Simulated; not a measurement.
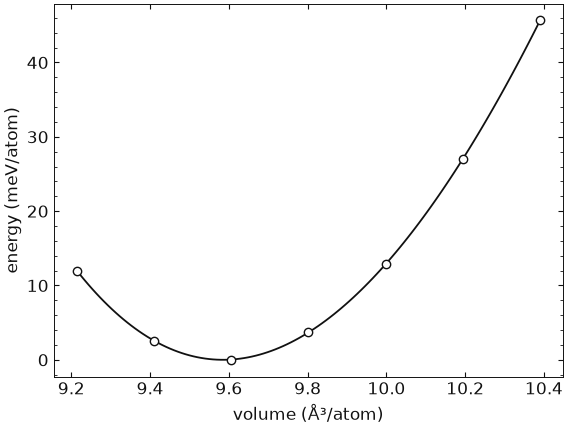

The picture above shows the energy against volume for TiO, space group P6_3/mmc (No. 194).

Structure:
```
CELL_PARAMETERS angstrom
2.85161 0.00000 0.00000
-1.42580 2.46956 0.00000
0.00000 0.00000 5.56750
ATOMIC_POSITIONS crystal
Ti 0.66667 0.33333 0.75000
Ti 0.33333 0.66667 0.25000
O 0.00000 0.00000 0.50000
O 0.00000 0.00000 0.00000
```

Method: plane-wave DFT, no spin polarisation; energies at scaled volumes of the given cell, shape and fractions fixed, counted from the fit's minimum, third-order Birch-Murnaghan fit. Level: r2SCAN.

| setting | value |
| --- | --- |
| k mesh | 11×11×5 |
| occupations | Fermi–Dirac |
| smearing width | 0.05 eV |
| potentials | built-in PAW |
| wave cutoff | 500 eV |
| density cutoff | 2000 eV |

From this curve and the settings, what does the calculation give for the pressure at the same points?

The pressure falls from 10.72 GPa at volume 9.21 Å³/atom to −16.91 GPa at 10.39 Å³/atom, and changes sign near 9.59 Å³/atom.

```json
{"volume (Å³/atom)": "9.21", "pressure (GPa)": "10.72"}
{"volume (Å³/atom)": "9.41", "pressure (GPa)": "4.78"}
{"volume (Å³/atom)": "9.61", "pressure (GPa)": "-0.55"}
{"volume (Å³/atom)": "9.80", "pressure (GPa)": "-5.33"}
{"volume (Å³/atom)": "10.00", "pressure (GPa)": "-9.61"}
{"volume (Å³/atom)": "10.19", "pressure (GPa)": "-13.46"}
{"volume (Å³/atom)": "10.39", "pressure (GPa)": "-16.91"}
```

Note: the atomic fractions, and in a volume scan the shape, are frozen while scaling, which makes layered, chain and framework solids too stiff.

A run of the r2SCAN equation of state behind this (4 atoms in its input) took 32 s (wall time) on 2 threads of Arm Neoverse V1. The host was shared, so the time is rough. The program was a development build.
